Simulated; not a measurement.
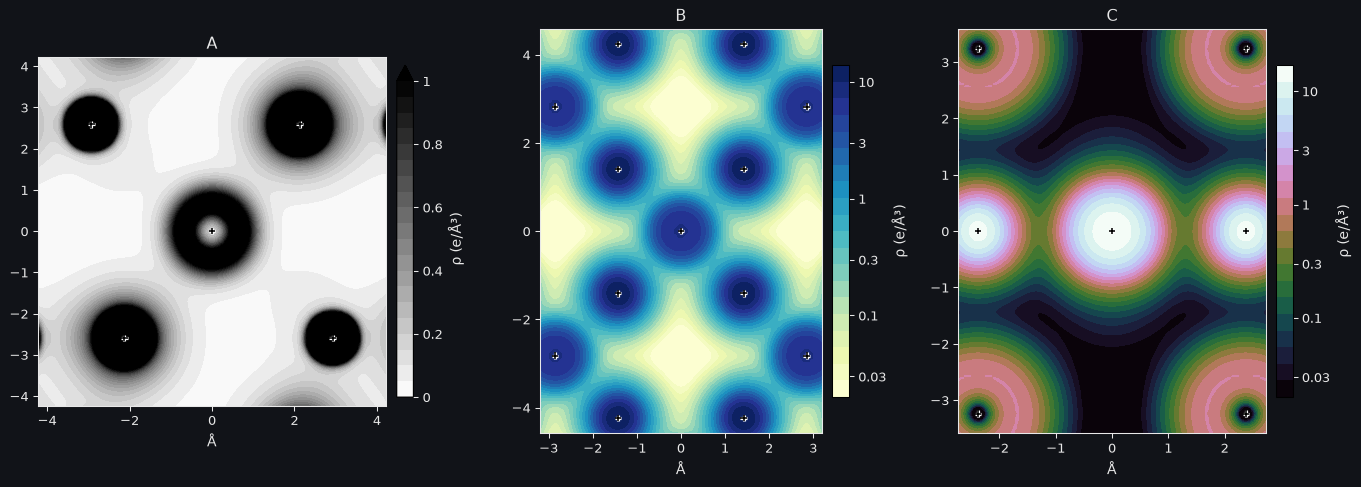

The valence electron density of 3 systems, each on a plane through atoms (crosses mark nuclei in the plane).

Computed with an electronic-structure code, DFT, HSE06, plane waves, PAW.

System 1: ScF3, the (101) plane of the conventional cell. Space group R-3m; started from the measured structure prototype, which need not be the ambient phase; changed on purpose from its base cell (uniaxial z strain -1.3%).

System 2: CsHgF3, the (110) plane of the conventional cell. Space group P4/mmm; started from the measured structure prototype, which need not be the ambient phase; changed on purpose from its base cell (uniaxial y strain +3.7%).

```
Cs Hg F
1.0
    -4.58537    0.00000    0.00000
     0.00000    0.00000   -4.58537
     0.00000   -4.75411    0.00000
Cs Hg F
1 1 3
Direct
  0.00000 0.00000 0.00000
  0.50000 0.50000 0.50000
  0.00000 0.50000 0.50000
  0.50000 0.50000 0.00000
  0.50000 0.00000 0.50000
```

System 3: BaMg2As2, the (110) plane of the conventional cell. Space group P-3m1; a cell that goes back to a database of computed crystals (as listed there, or changed since), not necessarily the ambient phase; started from the database structure prototype, which need not be the ambient phase.

```yaml
crystal:
  lattice:
    - [4.48583, 0.00000, 0.00000]
    - [-2.24292, 3.88485, 0.00000]
    - [0.00000, 0.00000, 7.75627]
  atoms:
    - { symbol: Ba, position: [0.00000, 0.00000, 0.00000] }
    - { symbol: Mg, position: [0.66667, 0.33333, 0.37741] }
    - { symbol: Mg, position: [0.33333, 0.66667, 0.62259] }
    - { symbol: As, position: [0.66667, 0.33333, 0.72571] }
    - { symbol: As, position: [0.33333, 0.66667, 0.27429] }
```

**Which map belongs to which system?**

Panel A is system 3, BaMg2As2: the plane holds Ba, Mg and As. Ba–As (3.35 Å): the density is about 0.14 e/Å³ at the midpoint. Panel B is system 1, ScF3: the plane holds Sc and F. Sc–F (2.01 Å): ρ at the midpoint is about 0.54 e/Å³. Panel C is system 2, CsHgF3: the plane holds Cs, Hg and F. Cs–F (3.24 Å): the density is about 0.08 e/Å³ at the midpoint, with its minimum of 0.06 e/Å³ about 1.8 Å from Cs.

Timing: 3 timed runs behind this (HSE06 single point; inputs of 4 to 5 atoms) took 20 to 78 s of wall time each, on 4 threads of Arm Neoverse V1 or Arm Neoverse V2. Launch command: `dft run input.yaml --threads 4 --pin off --max-ram 4608MiB --backend cpu --events-out ev --progress --plain --runs-dir out`. The hosts were shared, and the program was a development build.
